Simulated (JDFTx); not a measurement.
**Geometry relaxation of ZrO₂ (part 1 of 2)**

The run: geometry relaxation of ZrO₂ (Fm-3m, 3 atoms in the cell). Method and program: Kohn-Sham DFT of a periodic cell, PBEsol, PseudoDojo-SR-PBEsol-0.4.1-standard, no spin polarisation (JDFTx 1.7.0 (patched build)).

The structure derives from a Materials Project entry.

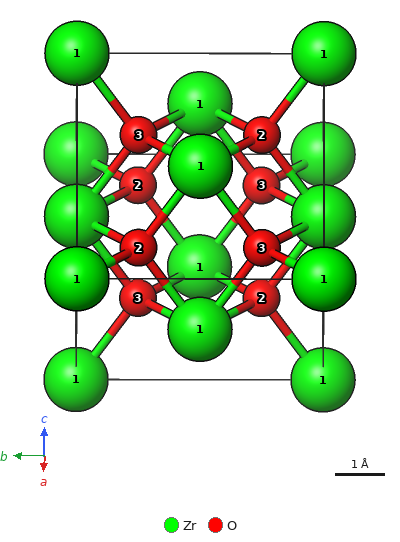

**Figure 1.** The starting structure (ball-and-stick view of the cell 4 times as large as that of the calculation, set on its symmetry axes, seen at an oblique angle; atoms are numbered from 1 in the order of the input).

### Input
```
lattice \
    0.0000000000     2.5450727058     2.5450727058 \
    2.5450727058     0.0000000000     2.5450727058 \
    2.5450727058     2.5450727058     0.0000000000
latt-scale 1.889726124626 1.889726124626 1.889726124626
coords-type Lattice
ion Zr     0.0000000000     0.0000000000     0.0000000000 1
ion O      0.7500000000     0.7500000000     0.7500000000 1
ion O      0.2500000000     0.2500000000     0.2500000000 1

ion-species pseudo/Zr.upf
ion-species pseudo/O.upf
elec-cutoff 42 336
elec-ex-corr gga-PBEsol
kpoint-folding 9 9 9
elec-smearing Fermi 0.0018374661
elec-n-bands 18
electronic-SCF nIterations 100 energyDiffThreshold 1e-09
electronic-minimize nIterations 30 energyDiffThreshold 1e-7
forces-output-coords Cartesian
lattice-minimize nIterations 40 energyDiffThreshold 1e-6

dump-name run.$VAR
dump End Ecomponents EigStats BandEigs Kpoints Forces Stress ElecDensity Dtot KEdensity
```

Launched with:
```bash
jdftx -c 1 -i ZrO2.in -o ZrO2.out
```

### Output
```
*************** JDFTx 1.7.0 (patched build) ***************

Input parsed successfully to the following command list (including defaults):
[... the input with its defaults ...]

---------- Setting up symmetries ----------

Found 48 point-group symmetries of the bravais lattice
Found 48 space-group symmetries with basis
Applied RMS atom displacement 0 bohrs to make symmetries exact.

---------- Initializing the Grid ----------
R =
[            0      4.80949      4.80949  ]
[      4.80949            0      4.80949  ]
[      4.80949      4.80949            0  ]
unit cell volume = 222.499
G =
[  -0.653207   0.653207   0.653207  ]
[   0.653207  -0.653207   0.653207  ]
[   0.653207   0.653207  -0.653207  ]
Minimum fftbox size, Smin = [  60  60  60  ]
Chosen fftbox size, S = [  60  60  60  ]

---------- Initializing tighter grid for wavefunction operations ----------
R =
[            0      4.80949      4.80949  ]
[      4.80949            0      4.80949  ]
[      4.80949      4.80949            0  ]
unit cell volume = 222.499
G =
[  -0.653207   0.653207   0.653207  ]
[   0.653207  -0.653207   0.653207  ]
[   0.653207   0.653207  -0.653207  ]
Minimum fftbox size, Smin = [  40  40  40  ]
Chosen fftbox size, S = [  40  40  40  ]

---------- Exchange Correlation functional ----------
Initalized PBEsol GGA exchange.
Initalized PBEsol GGA correlation.

---------- Setting up pseudopotentials ----------
Width of ionic core gaussian charges (only for fluid interactions / plotting) set to 0

Reading pseudopotential file 'pseudo/Zr.upf':
  'Zr' pseudopotential, 'PBESOL' functional
  Generated using ONCVPSP code by D. R. Hamann
  12 valence electrons, 4 orbitals, 6 projectors, 1001 radial grid points, with lMax = 2
    4S    l: 0   occupation:  2.0   eigenvalue: -2.001217
    4P    l: 1   occupation:  6.0   eigenvalue: -1.191752
    4D    l: 2   occupation:  2.0   eigenvalue: -0.132729
    5S    l: 0   occupation:  2.0   eigenvalue: -0.164081
  Core radius for overlap checks: 1.48 bohrs.

Reading pseudopotential file 'pseudo/O.upf':
  'O' pseudopotential, 'PBESOL' functional
  Generated using ONCVPSP code by D. R. Hamann
  6 valence electrons, 2 orbitals, 5 projectors, 936 radial grid points, with lMax = 2
    2S    l: 0   occupation:  2.0   eigenvalue: -0.874950
    2P    l: 1   occupation:  4.0   eigenvalue: -0.329796
  Core radius for overlap checks: 1.39 bohrs.

Initialized 2 species with 3 total atoms.

Folded 1 k-points by 9x9x9 to 729 k-points.

---------- Setting up k-points, bands, fillings ----------
Reduced to 35 k-points under symmetry.
Computing the number of bands and number of electrons
Calculating initial fillings.
nElectrons:  24.000000   nBands: 18   nStates: 35

----- Setting up reduced wavefunction bases (one per k-point) -----
average nbasis = 2892.405 , ideal nbasis = 2892.645

---------- Setting up ewald sum ----------
Optimum gaussian width for ewald sums = 2.041649 bohr.
Real space sum over 1331 unit cells with max indices [  5  5  5  ]
Reciprocal space sum over 3375 terms with max indices [  7  7  7  ]

---------- Allocating electronic variables ----------
Initializing wave functions:  linear combination of atomic orbitals
Zr pseudo-atom occupations:   s ( 2 2 )  p ( 6 )  d ( 2 )
O pseudo-atom occupations:   s ( 2 )  p ( 4 )
	FillingsUpdate:  mu: +0.625719123  nElectrons: 24.000000
LCAOMinimize: Iter:   0  F: -79.1580117971555239  |grad|_K:  1.003e-02  alpha:  1.000e+00
	FillingsUpdate:  mu: +0.597651269  nElectrons: 24.000000
LCAOMinimize: Iter:   1  F: -79.2913208818357020  |grad|_K:  8.217e-03  alpha:  1.096e-01  linmin: -2.901e-01  cgtest:  9.111e-01
LCAOMinimize: Encountered beta<0, resetting CG.
[... 19 lines of inner loops ...]
	FillingsUpdate:  mu: +0.533001491  nElectrons: 24.000000
LCAOMinimize: Iter:   8  F: -79.4772319394197808  |grad|_K:  1.815e-08  alpha:  3.645e-01  linmin:  2.164e-04  cgtest:  1.631e-01
LCAOMinimize: Encountered beta<0, resetting CG.
LCAOMinimize: Converged (|Delta F|<1.000000e-06 for 2 iters).

--------- Lattice Minimization ---------

-------- Electronic minimization -----------
Will mix electronic density at each iteration.
	FillingsUpdate:  mu: +0.533001491  nElectrons: 24.000000
	FillingsUpdate:  mu: +0.523124919  nElectrons: 24.000000
SCF: Cycle:  0   F: -79.557394309060172   dF: -8.016e-02   |Residual|: 2.018e-01   |deigs|: 2.090e-02
	FillingsUpdate:  mu: +0.485855192  nElectrons: 24.000000
SCF: Cycle:  1   F: -79.582474808444204   dF: -2.508e-02   |Residual|: 4.285e-02   |deigs|: 2.512e-02
	FillingsUpdate:  mu: +0.493754970  nElectrons: 24.000000
SCF: Cycle:  2   F: -79.585173396733737   dF: -2.699e-03   |Residual|: 2.253e-02   |deigs|: 7.971e-03
	FillingsUpdate:  mu: +0.492756550  nElectrons: 24.000000
SCF: Cycle:  3   F: -79.585261037006234   dF: -8.764e-05   |Residual|: 4.058e-03   |deigs|: 2.968e-03
	FillingsUpdate:  mu: +0.492453226  nElectrons: 24.000000
SCF: Cycle:  4   F: -79.585262397224056   dF: -1.360e-06   |Residual|: 1.668e-03   |deigs|: 6.469e-04
	FillingsUpdate:  mu: +0.492765807  nElectrons: 24.000000
SCF: Cycle:  5   F: -79.585265520571085   dF: -3.123e-06   |Residual|: 4.492e-04   |deigs|: 1.850e-04
	FillingsUpdate:  mu: +0.492902814  nElectrons: 24.000000
SCF: Cycle:  6   F: -79.585265665754420   dF: -1.452e-07   |Residual|: 3.182e-04   |deigs|: 8.249e-05
	FillingsUpdate:  mu: +0.492867494  nElectrons: 24.000000
SCF: Cycle:  7   F: -79.585265736092339   dF: -7.034e-08   |Residual|: 1.169e-04   |deigs|: 2.498e-05
	FillingsUpdate:  mu: +0.492850254  nElectrons: 24.000000
SCF: Cycle:  8   F: -79.585265748257370   dF: -1.217e-08   |Residual|: 1.383e-05   |deigs|: 1.360e-05
	FillingsUpdate:  mu: +0.492849671  nElectrons: 24.000000
SCF: Cycle:  9   F: -79.585265748487075   dF: -2.297e-10   |Residual|: 1.846e-05   |deigs|: 8.027e-06
	FillingsUpdate:  mu: +0.492852096  nElectrons: 24.000000
SCF: Cycle: 10   F: -79.585265748749308   dF: -2.622e-10   |Residual|: 5.458e-06   |deigs|: 5.666e-06
SCF: Converged (|Delta E|<1.000000e-09 for 2 iters).

Setting wave functions to eigenvectors of Hamiltonian
# Lattice vectors:
R =
[            0      4.80949      4.80949  ]
[      4.80949            0      4.80949  ]
[      4.80949      4.80949            0  ]
unit cell volume = 222.499

# Strain tensor in Cartesian coordinates:
[            0            0            0  ]
[            0            0            0  ]
[            0            0            0  ]

# Stress tensor in Cartesian coordinates [Eh/a0^3]:
[  0.000141219            0            0  ]
[            0  0.000141219            0  ]
[            0            0  0.000141219  ]

# Ionic positions in lattice coordinates:
ion Zr   0.000000000000000   0.000000000000000   0.000000000000000 1
ion O   0.750000000000000   0.750000000000000   0.750000000000000 1
ion O   0.250000000000000   0.250000000000000   0.250000000000000 1

# Forces in Cartesian coordinates:
force Zr   0.000000000000000  -0.000000000000000   0.000000000000000 1
force O  -0.000000000000000   0.000000000000000   0.000000000000000 1
force O   0.000000000000000   0.000000000000000   0.000000000000000 1

# Energy components:
   Eewald =      -67.5616558128547240
       EH =       13.3619957936866314
     Eloc =      -47.8377173176480142
      Enl =        0.0844397577305997
      Exc =      -18.2783219433432222
 Exc_core =        4.2016636516414483
       KE =       36.4443301220379681
-------------------------------------
     Etot =      -79.5852657487493076
       TS =        0.0000000000000021
-------------------------------------
        F =      -79.5852657487493076

LatticeMinimize: Iter:   0  F: -79.585265748749308  |grad|_K:  8.981e-03

#--- Lowdin population analysis ---
# oxidation-state Zr +1.452
# oxidation-state O -0.679 -0.679

-------- Electronic minimization -----------
Will mix electronic density at each iteration.
	FillingsUpdate:  mu: +0.492852096  nElectrons: 24.000000
	FillingsUpdate:  mu: +0.494148202  nElectrons: 24.000000
SCF: Cycle:  0   F: -79.585338309688041   dF: -7.826e-07   |Residual|: 1.245e-03   |deigs|: 6.343e-06
	FillingsUpdate:  mu: +0.494450512  nElectrons: 24.000000
SCF: Cycle:  1   F: -79.585340272635520   dF: -1.963e-06   |Residual|: 2.449e-04   |deigs|: 1.842e-04
	FillingsUpdate:  mu: +0.494400485  nElectrons: 24.000000
SCF: Cycle:  2   F: -79.585340345132479   dF: -7.250e-08   |Residual|: 8.208e-05   |deigs|: 2.791e-05
	FillingsUpdate:  mu: +0.494387093  nElectrons: 24.000000
SCF: Cycle:  3   F: -79.585340347816143   dF: -2.684e-09   |Residual|: 1.995e-05   |deigs|: 8.312e-06
	FillingsUpdate:  mu: +0.494390528  nElectrons: 24.000000
SCF: Cycle:  4   F: -79.585340348575556   dF: -7.594e-10   |Residual|: 3.404e-06   |deigs|: 2.387e-06
	FillingsUpdate:  mu: +0.494390962  nElectrons: 24.000000
SCF: Cycle:  5   F: -79.585340348656018   dF: -8.046e-11   |Residual|: 1.189e-06   |deigs|: 1.095e-06
SCF: Converged (|Delta E|<1.000000e-09 for 2 iters).

Setting wave functions to eigenvectors of Hamiltonian
# Lattice vectors:
R =
[            0      4.80537      4.80537  ]
[      4.80537            0      4.80537  ]
[      4.80537      4.80537            0  ]
unit cell volume = 221.928

# Strain tensor in Cartesian coordinates:
[ -0.000855727            0            0  ]
[            0 -0.000855727            0  ]
[            0            0 -0.000855727  ]

# Stress tensor in Cartesian coordinates [Eh/a0^3]:
[  0.000120218            0            0  ]
[            0  0.000120218            0  ]
[            0            0  0.000120218  ]

# Ionic positions in lattice coordinates:
ion Zr  -0.000000000000000  -0.000000000000000   0.000000000000000 1
ion O   0.750000000000000   0.750000000000000   0.750000000000000 1
ion O   0.250000000000000   0.250000000000000   0.250000000000000 1

# Forces in Cartesian coordinates:
force Zr   0.000000000000000   0.000000000000000  -0.000000000000000 1
force O   0.000000000000000   0.000000000000000  -0.000000000000000 1
force O  -0.000000000000000  -0.000000000000000   0.000000000000000 1

# Energy components:
   Eewald =      -67.6195196286748796
       EH =       13.3417344796361963
     Eloc =      -47.7661338780537719
      Enl =        0.0826855272385636
      Exc =      -18.2815870016181918
 Exc_core =        4.2016636479395268
       KE =       36.4558165048765446
-------------------------------------
     Etot =      -79.5853403486560183
       TS =        0.0000000000000021
-------------------------------------
        F =      -79.5853403486560183

LatticeMinimize: Iter:   1  F: -79.585340348656018  |grad|_K:  7.626e-03  alpha:  1.000e+00  linmin: -1.000e+00

#--- Lowdin population analysis ---
# oxidation-state Zr +1.450
# oxidation-state O -0.679 -0.679

-------- Electronic minimization -----------
Will mix electronic density at each iteration.
	FillingsUpdate:  mu: +0.494390962  nElectrons: 24.000000
	FillingsUpdate:  mu: +0.501565189  nElectrons: 24.000000
SCF: Cycle:  0   F: -79.585470131790672   dF: -2.455e-05   |Residual|: 7.253e-03   |deigs|: 3.816e-05
	FillingsUpdate:  mu: +0.503284135  nElectrons: 24.000000
SCF: Cycle:  1   F: -79.585527584562982   dF: -5.745e-05   |Residual|: 1.747e-03   |deigs|: 1.034e-03
	FillingsUpdate:  mu: +0.502928062  nElectrons: 24.000000
SCF: Cycle:  2   F: -79.585531382015645   dF: -3.797e-06   |Residual|: 4.031e-04   |deigs|: 1.934e-04
	FillingsUpdate:  mu: +0.502877498  nElectrons: 24.000000
SCF: Cycle:  3   F: -79.585531452534667   dF: -7.052e-08   |Residual|: 9.151e-05   |deigs|: 3.825e-05
	FillingsUpdate:  mu: +0.502887946  nElectrons: 24.000000
SCF: Cycle:  4   F: -79.585531462851549   dF: -1.032e-08   |Residual|: 2.968e-05   |deigs|: 6.736e-06
	FillingsUpdate:  mu: +0.502894936  nElectrons: 24.000000
SCF: Cycle:  5   F: -79.585531464031746   dF: -1.180e-09   |Residual|: 1.852e-05   |deigs|: 4.487e-06
	FillingsUpdate:  mu: +0.502891819  nElectrons: 24.000000
SCF: Cycle:  6   F: -79.585531464739091   dF: -7.073e-10   |Residual|: 6.530e-06   |deigs|: 1.853e-06
	FillingsUpdate:  mu: +0.502890193  nElectrons: 24.000000
SCF: Cycle:  7   F: -79.585531464833593   dF: -9.450e-11   |Residual|: 2.614e-06   |deigs|: 8.518e-07
SCF: Converged (|Delta E|<1.000000e-09 for 2 iters).
```
